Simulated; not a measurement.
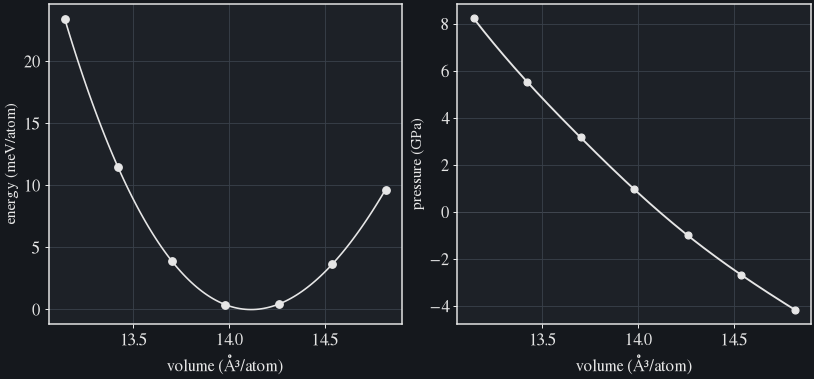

Plotted: energy and pressure against volume for Si, space group I4/mmm (No. 139).

Cell as given: a = 2.653 Å, b = 2.653 Å, c = 2.653 Å, α = 104.34°, β = 104.34°, γ = 120.30°; 1 atom.

How it was computed, with an electronic-structure code: all-electron LAPW DFT, no spin polarisation; energies at scaled volumes of the given cell, shape and fractions fixed, counted from the fit's minimum, third-order Birch-Murnaghan fit. Level: PBEsol.

```tsv
setting	value
k mesh	13×13×13
occupations	Fermi–Dirac
smearing width	0.05 eV
potentials	all electron LAPW, scalar relativistic
program settings	basis error eV/atom 0.001
```

Tabulate the plotted points.

```
volume (Å³/atom)  energy (meV/atom)  pressure (GPa)
           13.14              23.44            8.24
           13.42              11.49            5.54
           13.70               3.93            3.17
           13.98               0.36            0.97
           14.26               0.43           -0.99
           14.54               3.68           -2.67
           14.82               9.65           -4.15
```

Limits of the calculation: the atomic fractions, and in a volume scan the shape, are frozen while scaling, which makes layered, chain and framework solids too stiff.

The PBEsol equation of state behind this took 60 s of wall time on one thread of Arm Neoverse N1. The host was shared, so the time is rough. The program was a development build.
